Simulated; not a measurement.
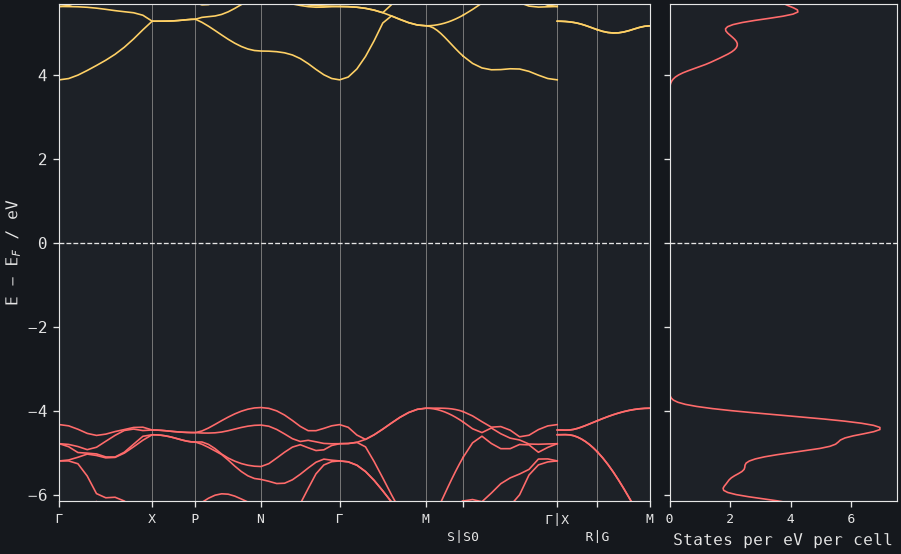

Band structure and density of states. Energies are counted from the Fermi level. The curve is built from the levels of the k mesh with Gaussians 0.3 eV wide, which also blur the band edges.

Q: Which of these calculations gave it?
A. F, space group C2/c (No. 15), 4 atoms in the cell; PBE
B. WSe2, space group C2/m (No. 12), 6 atoms in the cell, uniaxial (x) strain +4.6%; PBE
C. CO2, space group I-42d (No. 122), 6 atoms in the cell; PBE

A: C. The bands leave a gap. The gap along this path is 7.81 eV and indirect, from the valence-band top at N to the conduction-band bottom at Γ; the smallest direct gap is 8.22 eV, at Γ. The top valence level at N is a single band, not degenerate (spin aside). The top valence band spans 0.8 eV and the lowest conduction band 1.5 eV. A body-centred tetragonal lattice: the path Γ–X–P–N–Γ–M–S|S0–Γ|X–R|G–M runs through the special points of its Brillouin zone.

DFT, PBE, plane waves, PAW, no spin polarisation, 10×10×10 k mesh, 420 eV cutoff.

The cell is at 8 GPa in this functional.

Wall times: PBE band structure (2 runs, 4 to 6 atoms), 2.9 to 3.8 s each on 2 to 4 threads; PBE single point (6 atoms), 8.5 s on 4 threads. They ran on AMD EPYC 7R43 (Zen 3) or Arm Neoverse V1. Each time covers all that its run computed. The hosts were shared with other jobs. The program was a development build.
